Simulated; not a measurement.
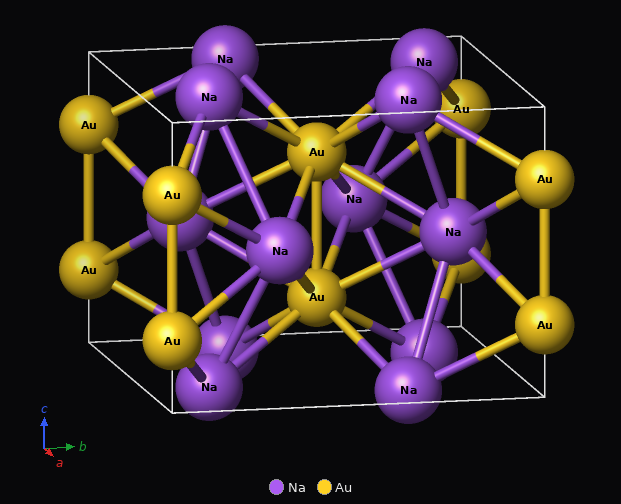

This ball-and-stick model is shown slightly off an axis. The conventional unit cell is outlined; an atom on or near a face, edge or corner is repeated at each equivalent position. Cell: a = 7.36 Å, b = 7.36 Å, c = 5.70 Å, α = 90.00°, β = 90.00°, γ = 90.00°.

Source of the structure: a structure as deposited in the Crystallography Open Database. Earlier steps of the study may have refined or changed the cell and positions. It went into a calculation with the program.

Summary of the structure:

Chemical formula Na₂Au. Symmetry: I4/mcm (No. 140), body-centred tetragonal lattice. Atoms per cell: 12 (8 Na, 4 Au). The neighbours of Na are four Au and two Na (about 3.1 Å to Au, 3.3 Å to Na). Around each Au lie eight Na and two Au (about 3.1 Å to Na, 2.9 Å to Au). The bonds build a three-dimensional framework.

The numbers come from an electronic-structure code, DFT PBEsol, scalar-relativistic, plane waves, PAW, using a kinetic-energy cutoff of 420 eV, k-points about 0.17 Å⁻¹ apart, Gaussian smearing of 0.1 eV, no spin polarisation.

Metal or not?

No gap: in this calculation bands cross the Fermi level.

How are the electrons shared out in a Bader analysis?

Na +0.67 e; Au -1.34 e.

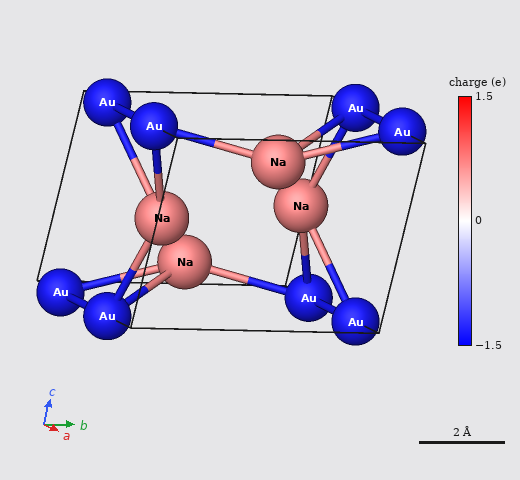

The atoms coloured by those charges. The run's cell of 6 atoms is drawn in a reduced setting, so axes and origin can differ from the first picture.

Are forces and stress small enough to call this relaxed?

No. The largest force is 0.04 eV/Å, on Na. The pressure is -1.4 GPa, so the cell would contract. The stress isn't hydrostatic: its largest component is 2.1 GPa in size.

Cost: a run of the PBEsol single point behind this (6 atoms in its input) took 49 s of wall time on one thread of AMD EPYC 9R45 (Zen 5), with a peak memory of 0.99 GiB. Command: `dft run input.yaml --threads 1 --pin off --max-ram 2560MiB --backend cpu --events-out ev --progress --plain --runs-dir out`. The host was shared, so the time is rough. The program was a development build.
